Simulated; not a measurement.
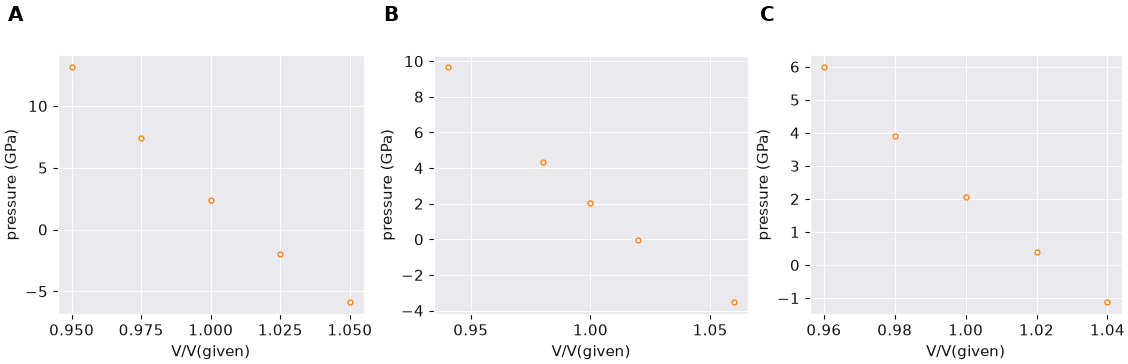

Each panel shows the pressure against V/V(given) for one of these solids: ThAs, Fm-3m (No. 225), 26.6 Å³/atom; ThN, Fm-3m (No. 225), 17.1 Å³/atom; ThSb, Fm-3m (No. 225), 31.5 Å³/atom.

How it was computed, with an electronic-structure code: periodic Kohn-Sham DFT of a crystal at fixed atoms, scaled to the stated factor times the given cell; pressure positive in compression, energy less spherical unpolarised free atoms. Level: PBE, no spin-orbit coupling.

> Match the panels to the solids.

A is ThN (pressure from −5.9 GPa to 13.1 GPa); B is ThAs (pressure from −3.5 GPa to 9.6 GPa); C is ThSb (pressure from −1.127 GPa to 5.989 GPa).

For ThAs, limits of the calculation: no spin-orbit coupling on heavy atoms.

For ThN, limits of the calculation: no spin-orbit coupling on heavy atoms.

For ThSb, limits of the calculation: no spin-orbit coupling on heavy atoms.

Timing: 15 timed runs behind this (inputs of 2 atoms) needed 6.1 to 28 s of wall time each (median 8.6 s), on one thread (processor not recorded). The program was a development build.
